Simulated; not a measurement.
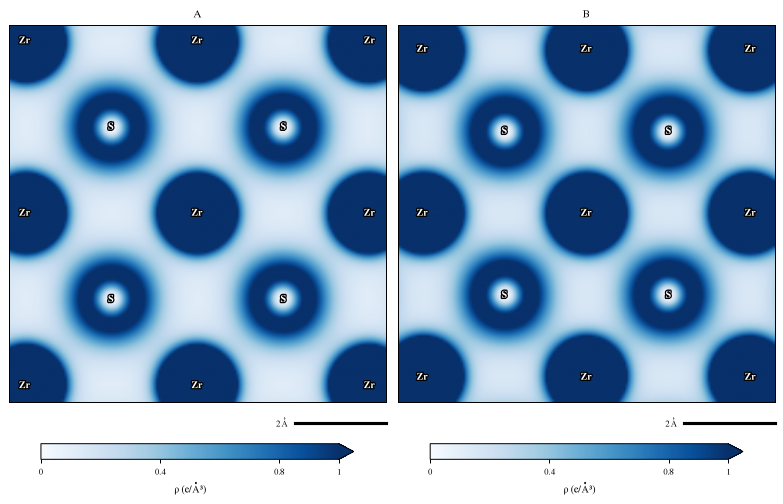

ZrS. The valence charge density (pseudo) of two cells that differ in size, on the (110) plane of each (indices in the axes of the calculation cell), at one length scale and on one colour scale: A has 19.2 Å³ an atom and B 16.6.

These are results of DFT PBE, scalar-relativistic, plane waves, PAW, not measurements.

The density is the valence pseudo-density of a PAW calculation; it isn't the true density close to the nuclei.

The larger cell:

```xyz
2
Lattice="0.0000 2.6796 2.6796 2.6796 0.0000 2.6796 2.6796 2.6796 0.0000" Properties=species:S:1:pos:R:3 pbc="T T T"
Zr    0.0000    0.0000    0.0000
S     2.6796    2.6796    2.6796
```

The smaller cell: a = 3.605 Å, b = 3.605 Å, c = 3.605 Å, α = 60.00°, β = 60.00°, γ = 60.00°.

> What does the compression do to the bonding and the properties?

From the larger cell to the smaller, the shortest Zr–S contact goes from 2.68 to 2.55 Å, and the density at its midpoint from 0.31 to 0.39 e/Å³; the pressure goes from −8 to 12 GPa.

Run times: of two timed runs behind this (PBE single point; inputs of 2 atoms), the shorter took 3.4 s of wall time and the longer 3.9 s, on one thread of AMD EPYC 7R43 (Zen 3). The hosts were shared, and the program was a development build.
